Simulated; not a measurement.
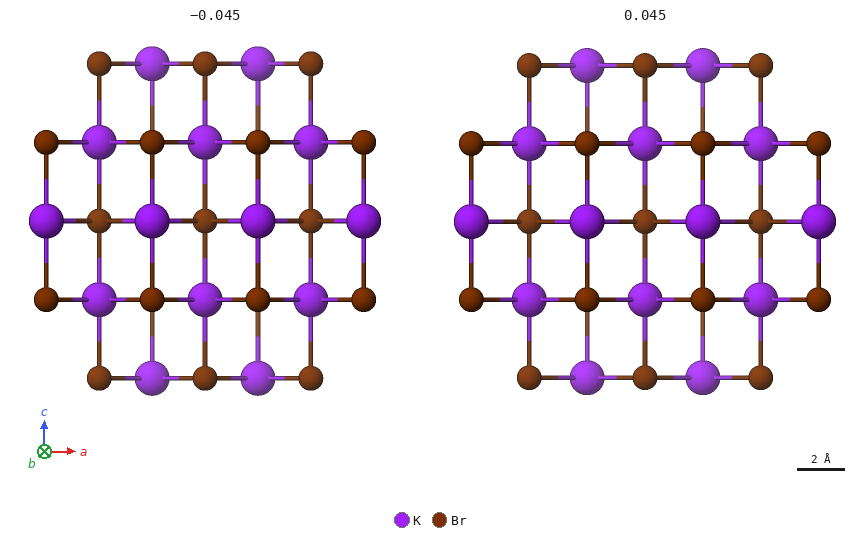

Solid KBr (set up in Fm-3m), under uniaxial strain along a (b, c relaxed, atoms fixed by symmetry), with energies (extrapolated to zero smearing) counted from the relaxed crystal, which is the row at zero; the cubic crystal is set up in a tetragonal cell with a = a(cubic)/√2 and c = a(cubic). The picture shows the first and the last member. A ball-and-stick model of the cell of the calculation, repeated 2 × 1 × 1 with one cell outlined, seen along the b axis.

Computed with an electronic-structure code: DFT PBE, scalar-relativistic, plane waves, PAW. (plane-wave cutoff 420 eV; k-point mesh 6 × 6 × 4; occupations gaussian; smearing width 0.02 eV; no spin polarisation; force threshold 0.008 eV/Å)

| strain | energy (meV/atom) | a (Å) | b (Å) | c (Å) | band gap (eV) |
| --- | --- | --- | --- | --- | --- |
| −0.045 | 4.10 | 4.524 | 4.860 | 6.725 | 4.26 |
| −0.03 | ? | ? | ? | ? | ? |
| −0.015 | 0.47 | 4.667 | 4.781 | 6.714 | 4.30 |
| 0.0 | 0.00 | 4.738 | 4.738 | 6.700 | 4.32 |
| 0.015 | 0.36 | 4.809 | 4.707 | 6.697 | 4.27 |
| 0.03 | 1.55 | 4.880 | 4.672 | 6.686 | 4.23 |
| 0.045 | 3.51 | 4.951 | 4.639 | 6.674 | 4.19 |

**Estimate the missing row from the others, and compare with the calculation.**

A parabola through three neighbouring rows (−0.045, −0.015, 0.0) gives, with Lagrange weights, (0.3333)(4.10) + (1.0000)(0.47) + (−0.3333)(0.00) = 1.84 meV/atom. The calculation gives 1.82 meV/atom (a = 4.595 Å, b = 4.821 Å, c = 6.720 Å). The estimate is 0.02 meV/atom too high. For the gap a parabola through the rows −0.045, −0.015, 0.0 gives 4.28 eV, and the calculation 4.28 eV (semilocal gaps, lower than measured ones as a rule). From the first member to the last: Br–K 3.320 → 3.392 Å, Br–K 3.362 → 3.337 Å.

The whole series:

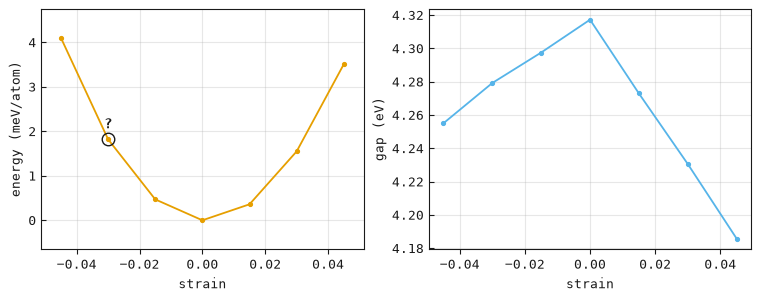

Wall-clock times with 4 atoms in the input, where recorded: PBE single point, 8.7 s; PBE cell relaxation (6 runs), 60 to 65 s each. They ran on one thread (processor not recorded). This isn't a like-for-like benchmark. The program was a development build.
